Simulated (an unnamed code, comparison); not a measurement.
System: TiO, space group C2/m (No. 12).

Method: density functional and related methods for the ideal system with static nuclei, beside a published experiment (unnamed code).

The measurement: X-ray powder diffraction, Rietveld-like full-profile analysis; sintered polycrystal, long annealed and slowly cooled, O/Ti = 0.99.

Settings: LDA: 420 eV, k mesh 10×10×6, own relaxed cell; PBE: 420 eV, k mesh 10×10×6, own relaxed cell; PBE+D3(BJ): 420 eV, k mesh 10×10×6, own relaxed cell; PBEsol: 420 eV, k mesh 10×10×6, own relaxed cell; r2SCAN: 500 eV, k mesh 10×10×6, own relaxed cell.

Describe the result: the lattice constant c (C2/m, standard setting) by several levels of theory beside the measured value. The cases: LDA; PBE; PBE+D3(BJ); PBEsol; r2SCAN.

The measured value is 5.862 Å. Nearest: PBE. From nearest to farthest: PBE 5.844 (−0.3 %); r2SCAN 5.833 (−0.5 %); PBE+D3(BJ) 5.777 (−1.5 %); PBEsol 5.760 (−1.7 %); LDA 5.703 (−2.7 %) (values in Å). All levels lie below the measurement.

```
    source  lattice constant (Å)
       LDA                 5.703
       PBE                 5.844
PBE+D3(BJ)                 5.777
    PBEsol                 5.760
    r2SCAN                 5.833
  measured                 5.862
```

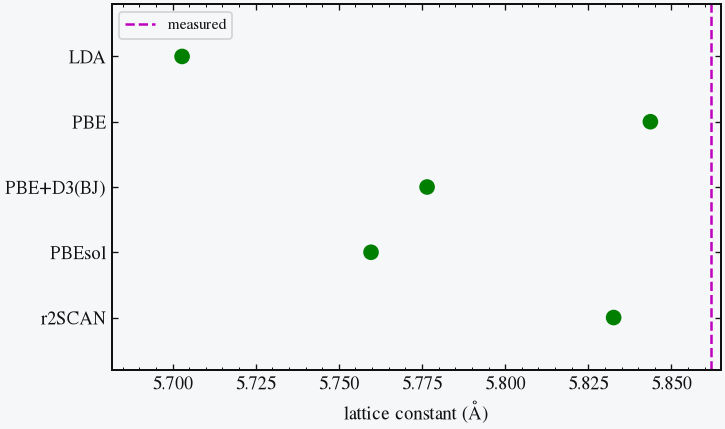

Caveats: measured value quoted from an earlier experiment; about the measurement: vacancy-ordered Ti5O5 cell (vacancies on both sublattices), O/Ti 0.99; XRD details in earlier paper; about the measurement and the calculation: same cell edge; a of the paper's A12/m1 setting is c in C2/m, measured on a nearly stoichiometric sample against a static cell.

Wall time of the runs with 10 atoms in the input, where recorded: PBE single point, 2.5 s; PBE cell relaxation (2 runs), 22 to 45 s each; LDA cell relaxation, 75 s; PBEsol cell relaxation, 85 s; PBE+D3(BJ) cell relaxation, 89 s; r2SCAN cell relaxation, 1.9 min. They ran on 4 threads of Intel Xeon 6975P-C (Granite Rapids). This isn't a like-for-like benchmark. The hosts were shared with other jobs. The unnamed code was a development build.
